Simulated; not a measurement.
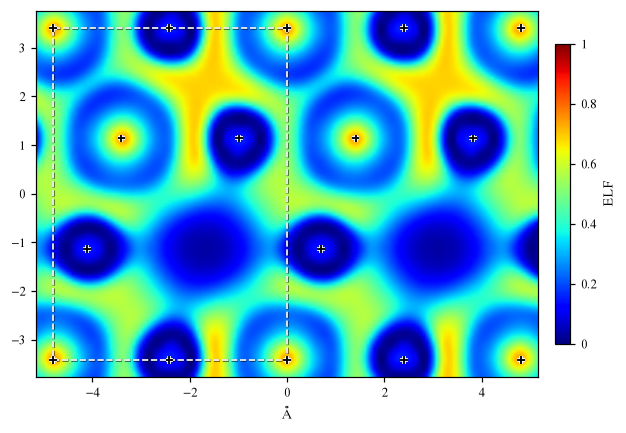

The electron localisation function on a plane through atoms (crosses mark nuclei in the plane).

Method: Kohn-Sham DFT of a periodic cell, PBEsol, built-in PAW.

Candidates:
A. Al3Ni2, a = 3.94 Å, b = 3.94 Å, c = 4.81 Å, α = 90.00°, β = 90.00°, γ = 120.00°. Space group P-3m1; a cell that goes back to a database of computed crystals (as listed there, or changed since), not necessarily the ambient phase; computed pressure about 6 GPa in this cell; the program warned that a starting moment wasn't kept; spin-polarised, but the moments vanished.
B. BaAs2Rh2, a = 4.06 Å, b = 4.06 Å, c = 7.13 Å, α = 106.54°, β = 106.54°, γ = 90.00°. Space group P1; a structure from a database of computed crystals, not necessarily the ambient phase; changed on purpose from its base cell (atoms moved at random by about 0.05 A); not relaxed (largest force 0.8 eV/Å); computed pressure about −3 GPa in this cell.
C. MoN2, a = 10.73 Å, b = 3.74 Å, c = 4.19 Å, α = 90.00°, β = 112.27°, γ = 90.00°. Space group C2/m; a cell that goes back to a database of computed crystals (as listed there, or changed since), not necessarily the ambient phase; not relaxed (largest force 0.6 eV/Å); computed pressure about −10 GPa in this cell.

Which candidate gave the map?

Answer. Candidate A: Al3Ni2 on the (110) plane of the conventional cell, which holds Ni and Al. Al–Ni (2.38 Å): the ELF is about 0.40 at the midpoint. Ni–Ni (2.68 Å): the ELF is about 0.35 at the midpoint.

Time and hardware: 3 timed runs behind this (inputs of 5 to 6 atoms) needed 19 s to 2.2 min of wall time each, on 1 to 2 threads of various Arm Neoverse and Intel Xeon processors. Launch command of the longest: `dft run input.yaml --threads 2 --pin off --max-ram 5632MiB --backend cpu --events-out ev --progress --plain --runs-dir out`. The hosts were shared, so the times are rough. The program was a development build.
